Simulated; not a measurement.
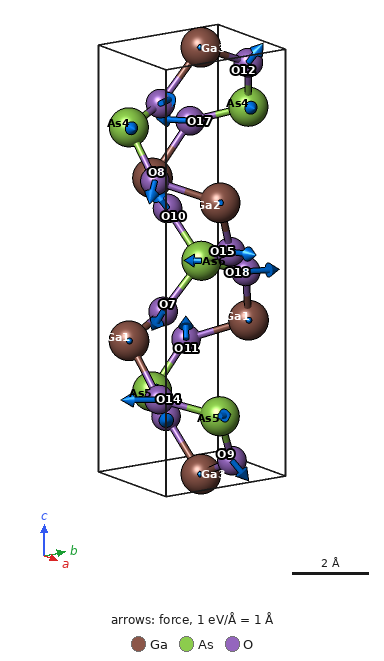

Starting geometry of solid GaAsO$_{4}$ (set up in P3_121) with the computed forces as blue arrows. Style: ball-and-stick. Shown: the cell of the calculation, slightly off an axis.

Theory: DFT, PBE, plane-wave PAW, default files, scalar-relativistic.

Input file:
```yaml
crystal:
  lattice:
    - [5.007, 0.0, 0.0]
    - [-2.5035, 4.3361891967, 0.0]
    - [0.0, 0.0, 11.391]
  atoms:
    - { symbol: Ga, position: [0.4523, 0.0, 0.3333333333] }
    - { symbol: Ga, position: [0.0, 0.4523, 0.6666666667] }
    - { symbol: Ga, position: [0.5477, 0.5477, 0.0] }
    - { symbol: As, position: [0.4496, 0.0, 0.8333333333] }
    - { symbol: As, position: [0.0, 0.4496, 0.1666666667] }
    - { symbol: As, position: [0.5504, 0.5504, 0.5] }
    - { symbol: O, position: [0.4, 0.315, 0.3838] }
    - { symbol: O, position: [0.685, 0.085, 0.7171333333] }
    - { symbol: O, position: [0.915, 0.6, 0.0504666667] }
    - { symbol: O, position: [0.315, 0.4, 0.6162] }
    - { symbol: O, position: [0.085, 0.685, 0.2828666667] }
    - { symbol: O, position: [0.6, 0.915, 0.9495333333] }
    - { symbol: O, position: [0.4, 0.293, 0.872] }
    - { symbol: O, position: [0.707, 0.107, 0.2053333333] }
    - { symbol: O, position: [0.893, 0.6, 0.5386666667] }
    - { symbol: O, position: [0.293, 0.4, 0.128] }
    - { symbol: O, position: [0.107, 0.707, 0.7946666667] }
    - { symbol: O, position: [0.6, 0.893, 0.4613333333] }
kpoints:
  mp_grid: { grid: [5, 5, 2] }
scf:
  occupations: { method: fermi_dirac, width: 0.02 }
hamiltonian:
  xc: pbe
  pseudopotentials: { kind: paw }
output:
  forces: true
  stress: true
  populations: true
  efg:
    quadrupole_moments_barn: { Ga: 0.107, As: 0.311, O: -0.02558 }
    contact_densities: true
  write_density: true
  write_potential: true
  elf: true
  volumetric_format: npy
relax:
  f_tol: 0.02
  max_steps: 60
```

Launched with:
```bash
dft run input.yaml --threads 1 --pin off --max-ram 2560MiB --backend cpu --events-out ev --progress --plain --runs-dir out
```

### What follows when this structure is relaxed?

It isn't relaxed: the largest force vector, on O atoms, is 1.05 eV/Å. The final displacements follow the starting forces only in part (cosine between the two patterns 0.72). After 4 geometry steps the energy has fallen by 16.1 meV per atom. The largest force component goes from 1 to 0.003 eV/Å. The largest moves, 0.071 Å, are those of O7, O8, O9, O10, O11 and O12. O11 goes roughly along [−3 −1 1]. Largest moves by element: O 0.071 Å, Ga 0.024 Å, As 0.018 Å. The cell stays as it was. Near-neighbour distances that change, for instance: As4–O13 1.665 → 1.702 Å, Ga1–O11 1.816 → 1.846 Å, As4–O12 1.680 → 1.706 Å, Ga1–O14 1.832 → 1.855 Å. Bond angles that change, for instance: Ga3–O12–As4 130.5° → 127.0°, Ga2–O15–As6 129.6° → 126.2°. The space group stays P3_121 (No. 152).

Run time: the run behind this (18 atoms in its input) took 1.9 min of wall time on one thread of Arm Neoverse V2. The host was shared with other jobs. The program was a development build.
